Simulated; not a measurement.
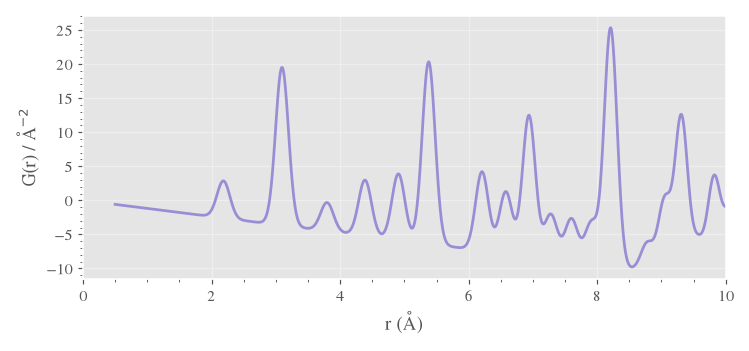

Simulated X-ray pair distribution function, G(r) = R(r)/r − 4πρ₀r, summed over the atomic distances of the structure with each pair weighted by the product of the atomic numbers (X-ray weights at Q = 0); every distance is a Gaussian of σ = 0.10 Å. No termination ripples are included.

Candidate structures:

A. 
```cif
data_structure
_symmetry_space_group_name_H-M 'Fm-3m'
_symmetry_Int_Tables_number 225
_cell_length_a 4.3899
_cell_length_b 4.3899
_cell_length_c 4.3899
_cell_angle_alpha 90.000
_cell_angle_beta 90.000
_cell_angle_gamma 90.000
_cell_volume 84.60
loop_
_atom_site_label
_atom_site_type_symbol
_atom_site_symmetry_multiplicity
_atom_site_Wyckoff_symbol
_atom_site_fract_x
_atom_site_fract_y
_atom_site_fract_z
_atom_site_occupancy
Nb1 Nb 4 a 0.00000 0.00000 0.00000 1
N1 N 4 b 0.50000 0.00000 0.00000 1
```

B. 
```cif
data_structure
_symmetry_space_group_name_H-M 'P 1'
_symmetry_Int_Tables_number 1
_cell_length_a 2.8609
_cell_length_b 2.8609
_cell_length_c 3.9280
_cell_angle_alpha 90.000
_cell_angle_beta 90.000
_cell_angle_gamma 90.000
_cell_volume 32.15
loop_
_atom_site_label
_atom_site_type_symbol
_atom_site_fract_x
_atom_site_fract_y
_atom_site_fract_z
_atom_site_occupancy
Nb1 Nb 0.00000 0.00000 0.00000 1
Ir1 Ir 0.50000 0.50000 0.50000 1
```

Origins: A, coordinates from a relaxation (final pressure about 5 GPa) with the program, DFT, PAW plane waves, r2scan; B, the geometry relaxed with the program, DFT, PAW plane waves, pbe, spin-orbit; the starting structure was generated, so it need not be a known form of this composition.

### Which candidate gives this PDF?

Candidate A, NbN, Fm-3m (first clear peaks at 2.19 Å (Nb–N) and 3.10 Å (Nb–Nb)). B would give first clear peaks at 2.83 Å (Nb–Ir, Ir–Ir) and 4.02 Å (Ir–Ir, Nb–Nb).

Cost: of two timed runs behind this (inputs of 2 atoms), the shorter needed 19 s of wall time and the longer 2.3 min, on 2 threads of Arm Neoverse V1 (where recorded). Launch command: `dft run input.yaml --threads 2 --pin off --max-ram 3584MiB --backend cpu --events-out ev --progress --plain --runs-dir out`. Some hosts were shared, so the times are rough. The program was a development build.
